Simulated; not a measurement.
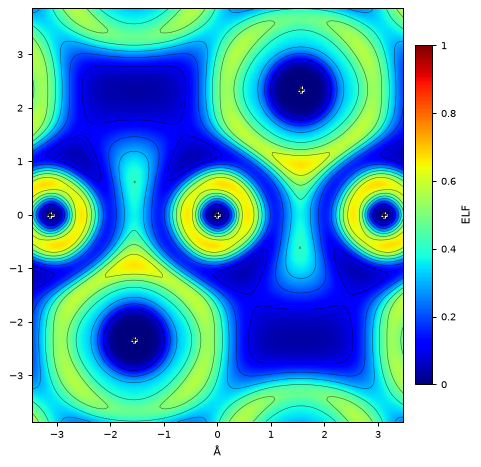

The electron localisation function on a plane through atoms (crosses mark nuclei in the plane).

The calculation used DFT PBE, scalar-relativistic, plane waves, PAW.

Candidates:
A. TiSb, a = 4.05 Å, b = 4.05 Å, c = 6.24 Å, α = 90.00°, β = 90.00°, γ = 120.00°. Space group P6₃/mmc; computed without spin polarisation.
B. AlAs, a = 4.04 Å, b = 4.04 Å, c = 6.64 Å, α = 90.00°, β = 90.00°, γ = 120.00°. Space group P6₃mc; a cell that goes back to a database of computed crystals (as listed there, or changed since), not necessarily the ambient phase.
C. CoO, a = 3.02 Å, b = 3.02 Å, c = 4.21 Å, α = 90.00°, β = 90.00°, γ = 90.00°. Space group I4/mmm; spin-polarised.

Which system is this?

Candidate A: TiSb on the (110) plane of the conventional cell, which holds Ti and Sb. Ti–Sb (2.81 Å): the ELF reaches about 0.60 near the midpoint.

Cost: 3 timed runs behind this (inputs of 2 to 4 atoms) took 24 to 89 s of wall time each, on one thread of various Arm Neoverse and Intel Xeon processors. The hosts were shared with other jobs. The program was a development build.
